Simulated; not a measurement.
System: TiSe₂ (space group P-3m1).

How it was computed, with an electronic-structure code: plane-wave DFT, no spin polarisation; energies at scaled volumes of the given cell, shape and fractions fixed, counted from the fit's minimum, third-order Birch-Murnaghan fit. All runs: no spin polarisation.

k mesh 9×9×5; occupations Fermi–Dirac; smearing width 0.05 eV; potentials built-in PAW; wave cutoff 420 eV; density cutoff 1680 eV.

Predict the energy against volume, with one curve for each functional. The cases: LDA; PBE.

The fitted equilibrium volumes, smallest first, are LDA 20.473, PBE 22.057 Å³/atom. The fitted bulk moduli, smallest first, are PBE 79.4, LDA 94.7 GPa.

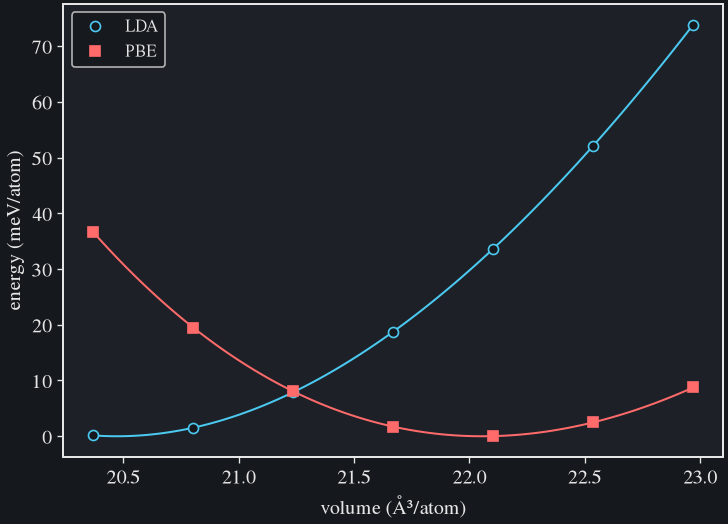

Keep in mind: the atomic fractions, and in a volume scan the shape, are frozen while scaling, which makes layered, chain and framework solids too stiff.

Timing: 16 timed runs behind this (inputs of 3 atoms) needed 2.6 to 23 s of wall time each (median 3.1 s), on one thread of Intel Xeon at 2.3 GHz. The hosts were shared with other jobs. The program was a development build.
